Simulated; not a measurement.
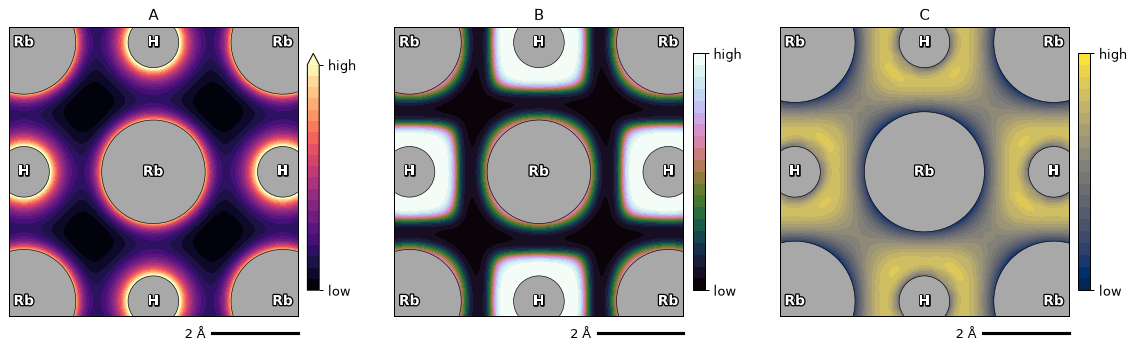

RbH: 3 fields on the (100) plane of the conventional cell, with unlabelled colour scales. Grey discs cover the atomic cores.

Space group Fm-3m.

Computed with DFT LDA, scalar-relativistic, plane waves, PAW.

```yaml
crystal:
  lattice:
    - [6.03700, 0.00000, 0.00000]
    - [0.00000, 6.03700, 0.00000]
    - [0.00000, 0.00000, 6.03700]
  atoms:
    - { symbol: Rb, position: [0.00000, 0.00000, 0.00000] }
    - { symbol: Rb, position: [0.50000, 0.50000, 0.00000] }
    - { symbol: Rb, position: [0.50000, 0.00000, 0.50000] }
    - { symbol: Rb, position: [0.00000, 0.50000, 0.50000] }
    - { symbol: H, position: [0.50000, 0.00000, 0.00000] }
    - { symbol: H, position: [0.00000, 0.50000, 0.00000] }
    - { symbol: H, position: [0.00000, 0.00000, 0.50000] }
    - { symbol: H, position: [0.50000, 0.50000, 0.50000] }
```

> The panels show electron localisation function, electrostatic potential energy of an electron and valence pseudo-density in some order. Assign them.

Panel A: valence pseudo-density. Panel B: electron localisation function. Panel C: electrostatic potential energy of an electron (low next to the atoms, rising into the space between them). From the grid: Rb–H (3.02 Å): the density is about 0.08 e/Å³ at the midpoint; the ELF climbs to about 1 towards the hydrogen.

The LDA single point behind this (2 atoms in its input) took 1 s (wall time) on one thread (processor not recorded). Launch command: `dft run input.yaml --threads 1 --pin off --max-ram 1228MiB --backend cpu --events-out ev --progress --plain --runs-dir out`. The program was a development build.
